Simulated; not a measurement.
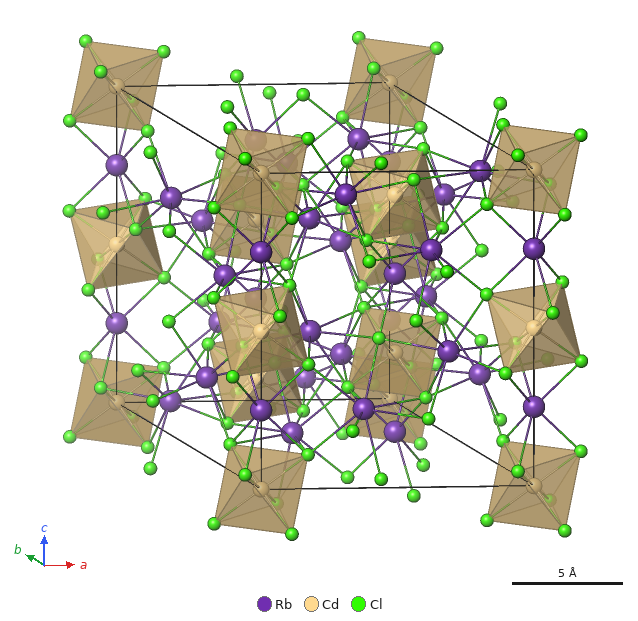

Shown here is a polyhedral view of the crystal, taken from a general direction. The lines enclose the conventional unit cell; boundary atoms appear with their images. Some neighbours outside the box are added. Cell: a = 12.501 Å, b = 12.501 Å, c = 15.613 Å, α = 90.00°, β = 90.00°, γ = 120.00°.

Explain the picture.

- Formula: Rb₄CdCl₆.
- Space group: R-3c (No. 167). Lattice: rhombohedral (trigonal R).
- Counting shared atoms by their share gives 24 Rb, 6 Cd, 36 Cl, or 66 atoms.
- The polyhedra are CdCl6 octahedra; they share no atoms with one another.
- Cd is linked to six Cl in an octahedral arrangement at about 2.7 Å. The coordination shell of Cl holds five Rb and one Cd in a distorted octahedral arrangement (about 3.2 to 3.5 Å to Rb, 2.7 Å to Cd). Rb takes two kinds of site: 6a with six Cl in a distorted trigonal prismatic arrangement at about 3.2 Å; 18e with eight Cl at about 3.3 to 3.5 Å.
- With all bonds counted the structure is a three-dimensional framework. Leaving out the bonds to Rb, what remains is separate CdCl6 groups.

The structure comes from a structure listed in the Materials Project. Earlier steps of the study may have refined or changed the cell and positions. It went into a calculation with the program.

The run behind this (22 atoms in its input) took 46 s (wall time) on one thread of Arm Neoverse V2. Command: `dft run input.yaml --threads 1 --pin off --max-ram 2560MiB --backend cpu --events-out ev --progress --plain --runs-dir out`. The host was shared with other jobs. The program was a development build.
